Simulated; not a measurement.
YSb: several calculations on one system

### Vibrations

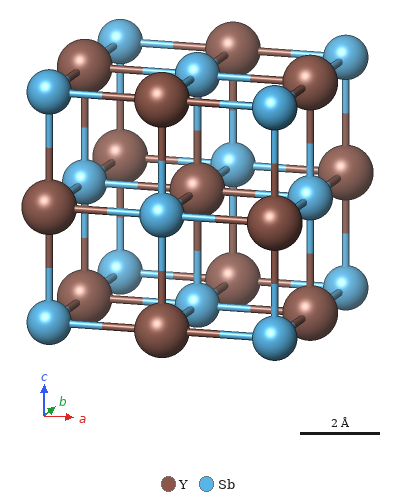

Lattice vibrations of crystalline YSb, space group Fm-3m (No. 225), at the zone centre. The picture is a ball-and-stick view of the conventional cell (4 times the calculation's cell), seen slightly off an axis. Lengths and directions refer to the drawn axes.

Method: DFT LDA, scalar-relativistic, plane waves, PAW. (plane-wave cutoff 420 eV; k-point mesh 12 × 12 × 12; occupations fermi dirac; smearing width 0.15 eV; no spin polarisation)

The frequencies depend somewhat on the k-mesh and the smearing.

Give the spectrum at this point.

Answer. The calculation's cell holds 2 atoms, so there are 3 optical modes, in 1 level. The optical modes span T₁u. No level is unstable.

| level | symmetry | frequency (cm⁻¹) | activity |
| --- | --- | --- | --- |
| 1 | T₁u | 174 | infrared-active |

In this calculation the crystal has no gap, so free carriers would screen its infrared response.

The modes drawn as arrows (one member of each degenerate set):

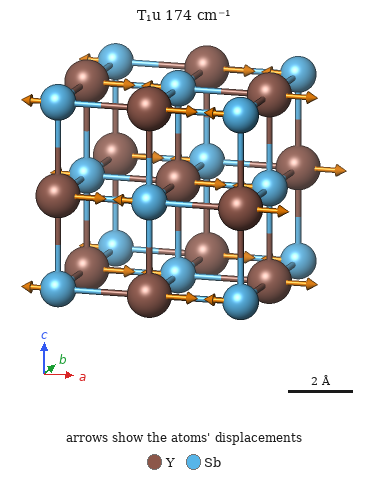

### Vibrations

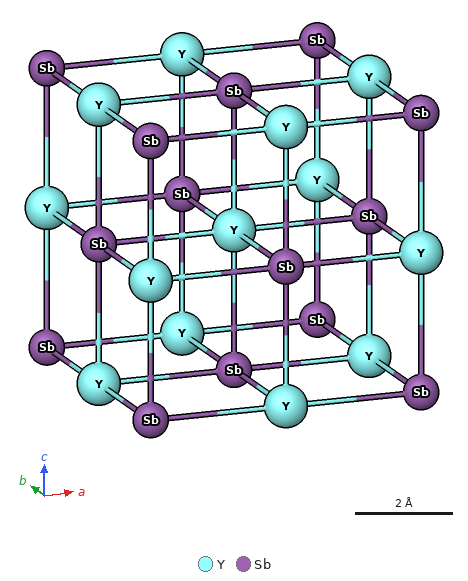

Lattice vibrations of a crystal of YSb at 0.98 times its rest volume, space group Fm-3m (No. 225), at the zone centre. A ball-and-stick model of the conventional cell (4 times the calculation's cell), seen slightly off an axis. Lengths and directions refer to the drawn axes.

Level of theory: DFT LDA, scalar-relativistic, plane waves, PAW.

The input:
```yaml
crystal:
  lattice:
    - [0.0, 3.009477225, 3.009477225]
    - [3.009477225, 0.0, 3.009477225]
    - [3.009477225, 3.009477225, 0.0]
  atoms:
    - { symbol: "Y", position: [0.5, 0.5, 0.5] }
    - { symbol: Sb, position: [0.0, 0.0, 0.0] }
basis:
  ecutwfc: 420
kpoints:
  mp_grid: { grid: [12, 12, 12] }
hamiltonian:
  xc: lda
scf:
  occupations: { method: fermi_dirac, width: 0.15 }
output:
  eigenvalues: true
phonons:
  method: dfpt
  eigenvectors: true
```

Run as
```bash
dft run input.yaml --threads 1 --pin off --max-ram 3072MiB --backend cpu --events-out ev --progress --plain --runs-dir out
```

The frequencies depend somewhat on the k-mesh and the smearing.

Question: Which optical modes does it have, at what frequencies, and is it stable there?

Answer: The calculation's cell holds 2 atoms, so there are 3 optical modes, in 1 level. The optical modes span T₁u. No level is unstable.

| level | symmetry | frequency (cm⁻¹) | activity |
| --- | --- | --- | --- |
| 1 | T₁u | 181 | infrared-active |

In this calculation the crystal has no gap, so free carriers would screen its infrared response.

The modes drawn as arrows (one member of each degenerate set):

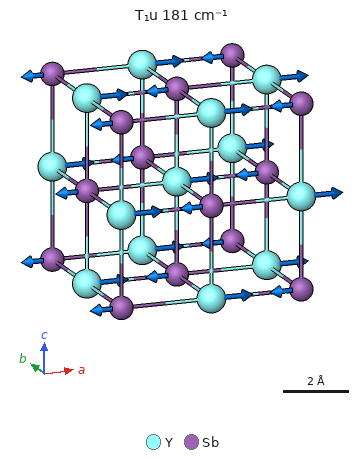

### One mode

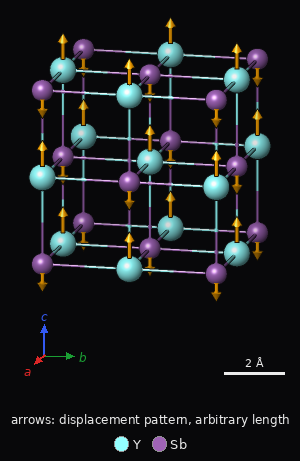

One vibrational mode of a crystal of YSb relaxed at 3 GPa at the zone centre. The orange arrows give the relative displacements of the atoms. Style: ball-and-stick. Shown: the conventional cell (4 times the calculation's cell), from a free direction. Lengths and directions refer to the drawn axes.

Level of theory: DFT LDA, scalar-relativistic, plane waves, PAW.

Input
```yaml
crystal:
  lattice:
    - [0.0, 2.9898803478, 2.9898803478]
    - [2.9898803478, 0.0, 2.9898803478]
    - [2.9898803478, 2.9898803478, 0.0]
  atoms:
    - { symbol: "Y", position: [0.5, 0.5, 0.5] }
    - { symbol: Sb, position: [0.0, 0.0, 0.0] }
basis:
  ecutwfc: 420
kpoints:
  mp_grid: { grid: [12, 12, 12] }
hamiltonian:
  xc: lda
scf:
  occupations: { method: fermi_dirac, width: 0.15 }
output:
  eigenvalues: true
phonons:
  method: dfpt
  eigenvectors: true
```

Launched with:
```bash
dft run input.yaml --threads 1 --pin off --max-ram 3072MiB --backend cpu --events-out ev --progress --plain --runs-dir out
```

The frequencies depend somewhat on the k-mesh and the smearing.

> What mode is this, and where does it lie in the spectrum?

This is the T₁u mode (triply degenerate; one member of the set is drawn) at 188 cm⁻¹, the only optical level, infrared-active by symmetry. The Y sublattice moves against the Sb sublattice, along c; the kinetic energy is shared as Y 58 %, Sb 42 %. In this calculation the crystal has no gap, so free carriers would screen its infrared response.

Time and hardware: 3 timed runs behind this (LDA phonon) took 33 to 35 s of wall time each, on one thread of Intel Xeon Platinum 8488C (Sapphire Rapids). The hosts were shared, so the times are rough. The program was a development build.
